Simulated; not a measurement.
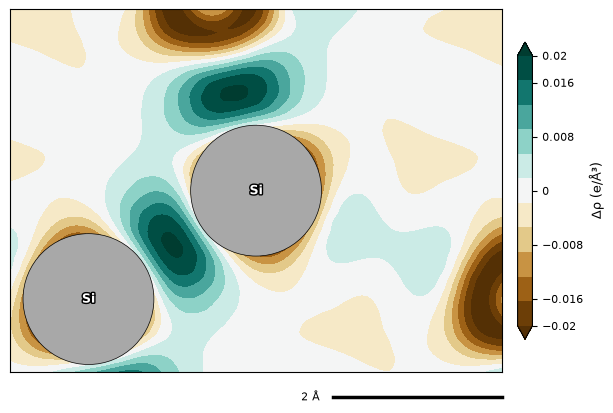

Si. Difference of the valence pseudo-densities of two functionals at the same geometry, on the (001) plane of the calculation cell: one of LDA and r2SCAN less the other.

Space group I4/mmm; a cell that goes back to a database of computed crystals (as listed there, or changed since), not necessarily the ambient phase.

Both computed with an electronic-structure code (plane waves, PAW), on the same k-point mesh. Grey discs cover the atomic cores.

```
Si
1.0
    -3.34747    3.34747    1.93512
     3.34747   -3.34747    1.93512
     3.34747    3.34747   -1.93512
Si
4
Direct
  0.82120 0.17880 0.00000
  0.17880 0.82120 0.00000
  0.82120 0.82120 0.64240
  0.17880 0.17880 0.35760
```

Which was subtracted from which, and what does the map show?

It is r2SCAN less LDA. Against LDA, r2SCAN gives a change of +0.021 e/Å³ at the midpoint of Si–Si.

Wall time of the runs with 4 atoms in the input: LDA single point, 4.3 s; r2SCAN single point, 12 s. They ran on 2 threads of Arm Neoverse N1. The times give a sense of scale, and aren't a controlled comparison. The hosts were shared with other jobs. The program was a development build.
